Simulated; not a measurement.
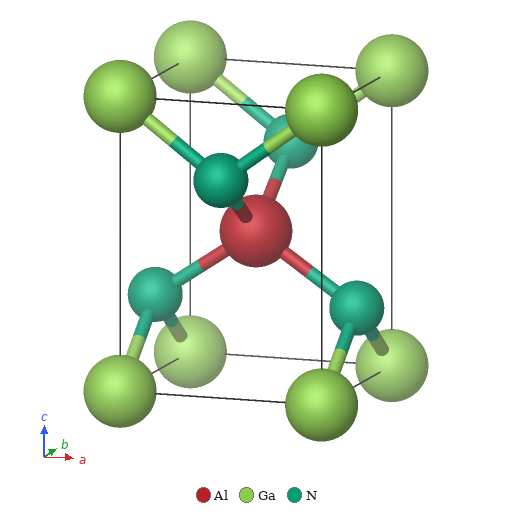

System: AlGaN₂, space group P-4m2 (No. 115). The picture shows the cell.

Starting cell:
```
CELL_PARAMETERS angstrom
3.14088 0.00000 0.00000
0.00000 3.14088 0.00000
0.00000 0.00000 4.42384
ATOMIC_POSITIONS crystal
Al 0.50000 0.50000 0.50000
Ga 0.00000 0.00000 0.00000
N 0.50000 0.00000 0.73826
N 0.00000 0.50000 0.26174
```

Computed with an electronic-structure code: all atoms of one element of a crystal moved along a line, all else fixed, by plane-wave density functional theory with PAW datasets, free energies less that of the undisturbed cell, pressure positive in compression; scalar-relativistic. Level: LDA, no spin polarisation.

- wave cutoff: 420 eV
- k mesh: 8×8×6
- occupations: Gaussian
- smearing width: 0.05 eV
- k shift: (0, 0, 0) (mesh steps)
- start: as given
- moved element: N
- direction: (1, 0, 0) (Cartesian unit vector)

The points at displacement −0.375, −0.125, 0.25 and 0.5 follow from computed ones by symmetry.

What does the calculation give for the energy change, force along the direction (sum over moved atoms) and pressure against displacement? The displacement takes the values −0.5000, −0.3750, −0.2500, −0.1250, 0.0000, 0.0625, 0.1250, 0.1875, 0.2500, 0.3125, 0.3750, 0.4375, 0.5000 Å.

The energy rises on both sides of the starting structure, which is therefore a minimum along this path. The energy change is 3.99 eV/cell at displacement −0.5000 Å and 3.99 eV/cell at 0.5000 Å; the lowest computed point is at displacement 0.0000 Å (0.00 eV/cell). The force along the direction (sum over moved atoms) falls from 18.6 eV/Å at displacement −0.5000 Å to −18.6 eV/Å at 0.5000 Å, and changes sign near 0.00 Å. The pressure goes from 26.8 GPa at displacement −0.5000 Å to 26.8 GPa at 0.5000 Å, not monotonically, with a low of −5.0 GPa at 0.0000 Å, and changes sign near −0.20 Å and 0.21 Å. The harmonic force constant k (E = k x²/2 near the start) is 26.4 eV/Å².

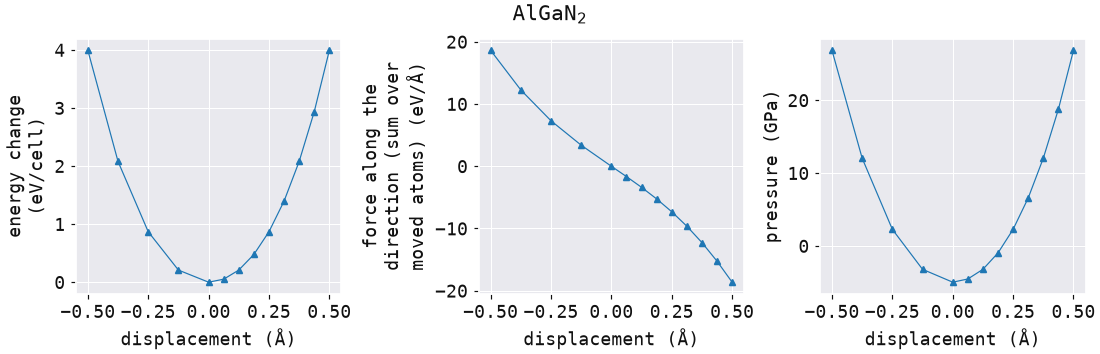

Caveats: reference crystal is not relaxed.

Time and hardware: 9 of the runs behind this (LDA single point; inputs of 4 atoms) took 15 to 39 s of wall time each (median 28 s), on one thread of Intel Xeon at 2.5 GHz (Skylake/Cascade Lake). Launch command: `dft run input.yaml --threads 1 --pin off --max-ram 2560MiB --backend cpu --events-out ev --progress --plain --runs-dir out`. The hosts were shared with other jobs. The program was a development build.
